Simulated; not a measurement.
**Single-point calculation, with input and output: NbC**

NbC (Fm-3m, 2 atoms in the cell), computed with DFT, PBE, plane waves, PAW, no spin polarisation.

The structure derives from an entry of the Crystallography Open Database. The run did not end well.

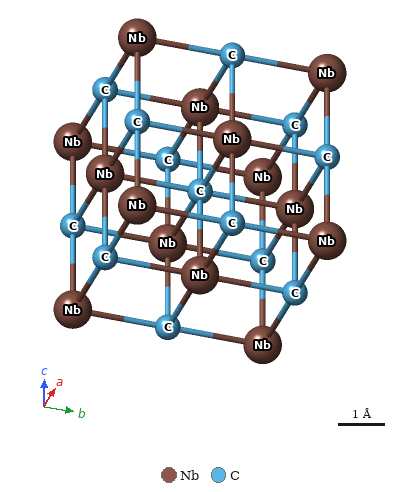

Figure 1. The structure as given in the input (ball-and-stick view of the cell 4 times as large as that of the calculation, set on its symmetry axes, seen at an oblique angle). An atom can appear more than once, as a periodic image. Near neighbours in the periodic cell (some may lie outside the picture): Nb has 6 C at 2.20 Å; C has 6 Nb at 2.20 Å.

**Input file**
```yaml
crystal:
  lattice:
    - [0.0, 2.2, 2.2]
    - [2.2, 0.0, 2.2]
    - [2.2, 2.2, 0.0]
  atoms:
    - { symbol: Nb, position: [0.0, 0.0, 0.0] }
    - { symbol: C, position: [0.5, 0.5, 0.5] }
basis:
  ecutwfc: 420
  ecutrho_ratio: 4
kpoints:
  mp_grid: { grid: [10, 10, 10] }
hamiltonian:
  xc: pbe
scf:
  occupations: { method: gaussian, width: 0.05 }
  max_iter: 3
output:
  forces: true
  stress: true
```

Command:
```bash
dft run input.yaml --threads 4 --pin off --max-ram 8192MiB --backend cpu --events-out ev --progress --plain --runs-dir out
```

**What the program printed**
```
Engine: dft, aarch64-unknown-linux-gnu
Pseudopotentials: kind: paw
Pseudopotential: Nb, paw, valence charge 13, recommended cutoff 420 eV (normal), Nb.paw
Pseudopotential: C, paw, valence charge 4, recommended cutoff 420 eV (normal), C.paw
Functional definition: PBE
  parameter kappa = 0.804
  parameter beta = 0.06672455060314922
  exchange = pbe_x(kappa = kappa, mu = beta*pi^2/3)
  correlation = pbe_c(beta = beta)
Crystal: 2 atoms, lattice volume = 21.296 Å³
Basis set: ecut = 420 eV, 411 PW (Γ), exchange–correlation on 48×48×48 points (8 copies of the dense FFT grid, shifted against one another)
Bands: 13, of which v1, the nominal top of the filled ones, is band 9 counted from 1 (8 counted from 0)
Symmetry: 48 space group operations
Space group: Fm-3m (ITA 225), of the structure as read, at distance tolerance 2.8e-5 Å
k-points: 47 of 1000
Non-local potential: Nb, projectors of the file, l = 0: 3, l = 1: 2, l = 2: 2, l = 3: 1
Non-local potential: C, projectors of the file, l = 0: 2, l = 1: 2, l = 2: 1
PAW form: soft (Blöchl's): semilocal exchange-correlation on the pseudo side does not see the compensation charge
PAW one-centre angular grid: Nb, 590 points (default); XC on 64 Gauss nodes
PAW one-centre angular grid: C, 110 points (default); XC on 64 Gauss nodes
Initial density: superposition of atomic densities (neutral atoms: chi_scale 0, normalization atom), corrected by the library's trained network
Initial wavefunctions: pseudopotential atomic-orbital guess
Functional: x = pbe(κ = 0.804, μ = 0.2195149727645171), c = pbe(β = 0.06672455060314922)
SCF iter   1: F=—  HF=-4804.255382 eV  |F-HF|=—  |Δ(HF+E_count)|=         —  Δρ=3.91e-3  dr2=3.84e-3  ethr=1.77e-3  ⟨swp⟩=1.0  Hψ=4010  notcnv=0
preconditioner: auto → none  [insulator: Δε(μ)=0.308 eV  Ē_g=9.796 eV  σ=0.050 eV  W_gap=0.88  n_scr=8 (ndim 8)  ℏωp=24.1 eV  f_vac=0.000  D(μ)=0.58/eV (n_scr^D=0)  ε∞_Penn≈7.1]
SCF iter   2: F=—  HF=-4804.254897 eV  |F-HF|=—  |Δ(HF+E_count)|=   4.84e-4  Δρ=1.65e-3  dr2=6.16e-4  ethr=2.26e-5  ⟨swp⟩=1.0  Hψ=1514  notcnv=0
SCF iter   3: F=—  HF=-4804.254812 eV  |F-HF|=—  |Δ(HF+E_count)|=   8.56e-5  Δρ=2.02e-4  dr2=8.20e-6  ethr=3.62e-6  ⟨swp⟩=1.0  Hψ=1509  notcnv=0
Error: did not converge after 3 iterations: dr2 = 8.20e-6 (threshold 1.00e-7), under the density mixer `msr1`, which `scf.mixing.algorithm: auto` chose by the deck's other keys (type `scf.mixing.algorithm: msr1` to keep it); raise `scf.max_iter`, which need not help a stalled SCF, or adjust the mixing (`scf.mixing`) or, under a smearing, its width (`scf.occupations.width`, in either direction: another width is another result); this SCF holds its density and magnetisation to the symmetry operations that it keeps, and cannot end on a state that breaks one of them: if the state sought breaks one, re-run with `crystal.symmetry.detect: false`, without `crystal.symmetry.time_reversal: true`, on a non-collinear deck whose state breaks time reversal, with `crystal.symmetry.time_reversal: false` beside it (there exact exchange or a DFT+U term alone can polarise the run; a magnetic state wants starting moments), where the deck allows it (that run may end on another state, and need not converge either); this run sums exchange and correlation on more points than the dense box has (`basis.xc_grid`), where a deck that converges on the dense box may not converge: try another level (where the key is left out runs that use forces, runs that use the stress, dielectric runs by a finite field, finite-displacement phonons, runs of phonons.displacement_patterns under a GGA or a meta-GGA, phonons by method: dfpt, dielectric runs by the response, runs on support functions, runs on PAW files under a meta-GGA or a hybrid on one, runs at kind: all_electron or under a hybrid on a GGA, runs under a text's formulas of a gradient, and runs on PAW files that evaluate rPW86 or Becke's exchange or LYP's correlation can take a finer level, which can go by the root key accuracy; a number is taken as typed), or, where it is served, `1`, the dense box, on which forces and the stress change with where the atoms sit on the grid; a lower level also moves a field's Born charges, by the response (dielectric, § Limitations, in the input reference) or by a finite field; under a meta-GGA, try another mixer (`scf.mixing.algorithm: anderson` or `broyden`); mind that the stability of the state on which such a run converges can go unchecked at the default of `scf.lower_state_search`; see `basis.xc_grid`, Limitations — the other mixer that `auto` picks from is left to try (`scf.mixing.algorithm: broyden`); it can need more iterations, either can converge an SCF that the other leaves open, and the two can end on different states; the input reference at `scf.mixing.algorithm` says more, and from which start to try it
```

**What the run reported**

```tsv
quantity	value
outcome	not converged
space group (tolerance 0.01 Å)	Fm-3m (225)
hardware	4 threads of Arm Neoverse V1, 24 GiB of memory available, shared host
peak memory	0.25 GiB
```

**Diagnosis**

A setting was made wrong on purpose: too few SCF iterations. The cap is below what the field needs. The run did not converge: “did not converge after 3 iterations: dr2 = 8.20e-6 (threshold 1.00e-7), under the density mixer `msr1`, which `scf.mixing.algorithm: auto` chose by the deck's other keys (type `scf.mixing.algorithm: msr1` to keep it) …” Its last values are not results.

Cost: the run behind this (2 atoms in its input, 3 SCF iterations) lasted 0.31 s of wall time on 4 threads of Arm Neoverse V1. The machine was shared, and the program was a development build.
